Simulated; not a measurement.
Cell and atoms:

```
Ni
1.0
     3.52387    0.00000    0.00000
     0.00000    3.52387    0.00000
     0.00000    0.00000    3.52387
Ni
4
Direct
  0.00000 0.00000 0.00000
  0.00000 0.50000 0.50000
  0.50000 0.00000 0.50000
  0.50000 0.50000 0.00000
```

Describe what this structure looks like.

The element is nickel. The symmetry is that of Fm-3m (No. 225), on a face-centred cubic lattice. This arrangement goes by the name face-centred cubic (Cu type). The cell holds four atoms. Ni bonds to twelve Ni in a cuboctahedral arrangement at 2.49 Å. The bonds build a three-dimensional framework.

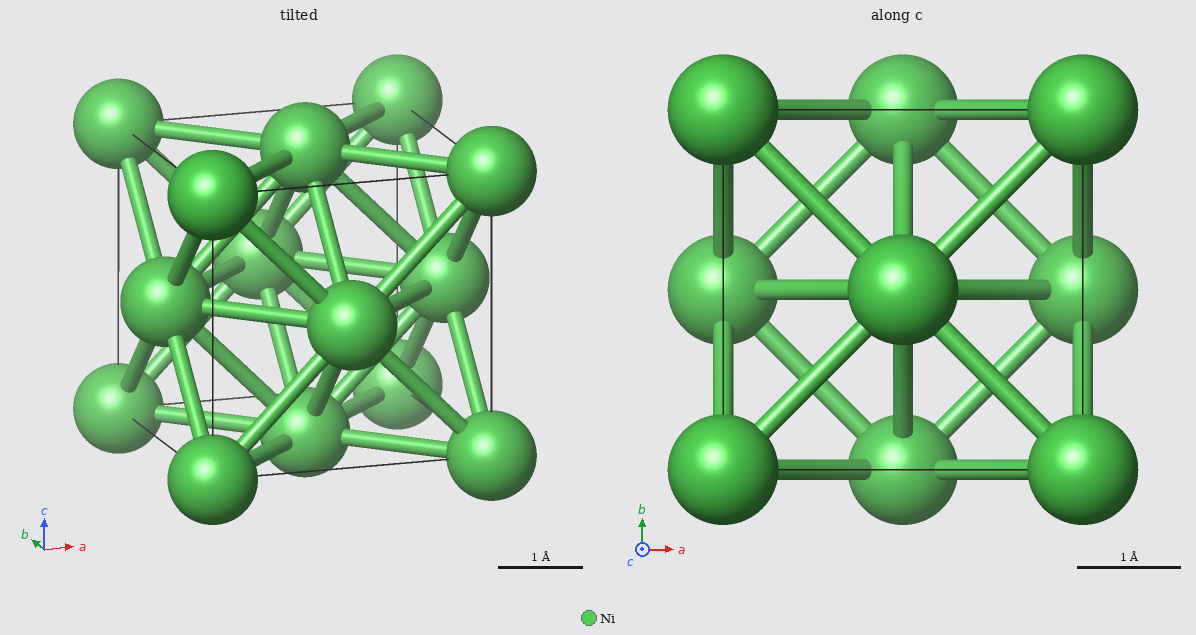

Ball-and-stick representation of a periodic structure, projected slightly off an axis and along the c axis. Atoms at the boundary of the conventional unit cell (the box) are drawn once for each face, edge or corner they touch.

Starting structure: a structure as deposited in the Crystallography Open Database. Earlier steps of the study may have refined or changed the cell and positions. The program was used for an electronic-structure calculation on it.

Cost: a run of the PBE single point behind this took 2.5 s of wall time on one thread of Arm Neoverse N1. Command: `dft run input.yaml --threads 1 --pin off --max-ram 2560MiB --backend cpu --events-out ev --progress --plain --runs-dir out`. The host was shared, and the program was a development build.
